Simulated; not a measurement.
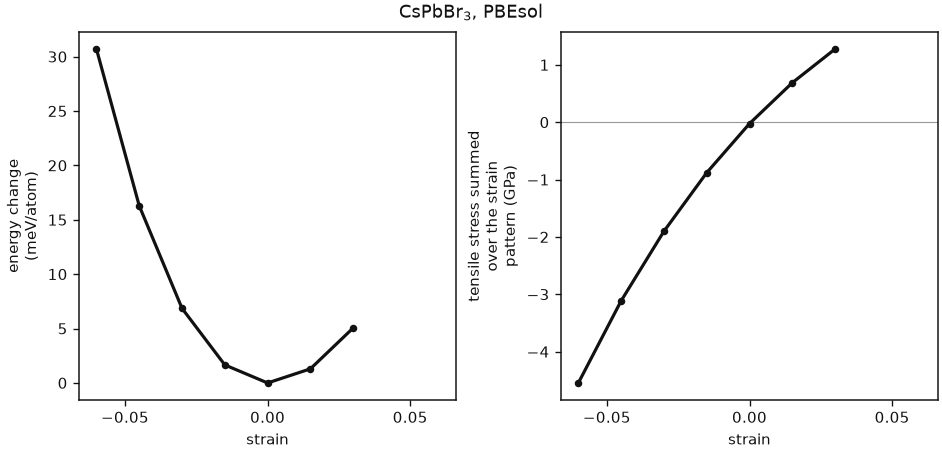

The plot gives the computed energy change and tensile stress summed over the strain pattern against strain for CsPbBr₃, space group Pm-3m (No. 221).

The given structure:
```
CELL_PARAMETERS angstrom
5.87000 0.00000 0.00000
0.00000 5.87000 0.00000
0.00000 0.00000 5.87000
ATOMIC_POSITIONS crystal
Cs 0.00000 0.00000 0.00000
Pb 0.50000 0.50000 0.50000
Br 0.00000 0.50000 0.50000
Br 0.50000 0.00000 0.50000
Br 0.50000 0.50000 0.00000
```

Calculation: homogeneous strain of a crystal along one Voigt pattern with engineering shear, fractional coordinates fixed, by plane-wave density functional theory with PAW datasets, free energies less that of the undisturbed cell; scalar-relativistic. Level: PBEsol, no spin polarisation.

wave cutoff 420 eV; k mesh 6×6×6; occupations Gaussian; smearing width 0.05 eV; k shift (0, 0, 0) (mesh steps); start as given; strain pattern (0, 1, 0, 0, 0, 0) (xx yy zz yz xz xy with engineering shear).

The points at strain 0.0450, 0.0525 and 0.0600 are left out of the plot. What values does the calculation give there?

| strain | energy change (meV/atom) | tensile stress summed over the strain pattern (GPa) |
| --- | --- | --- |
| 0.0450 | 10.84 | 1.759 |
| 0.0525 | 14.37 | 1.965 |
| 0.0600 | 18.27 | 2.150 |

Caveats: reference crystal is not relaxed.

Time and hardware: 10 of the runs behind this (PBEsol single point; inputs of 5 atoms) needed 3.5 to 14 s of wall time each (median 10 s), on one thread of Arm Neoverse V2 or Intel Xeon 6975P-C (Granite Rapids). Launch command: `dft run input.yaml --threads 1 --pin off --max-ram 2560MiB --backend cpu --events-out ev --progress --plain --runs-dir out`. The hosts were shared with other jobs. The program was a development build.
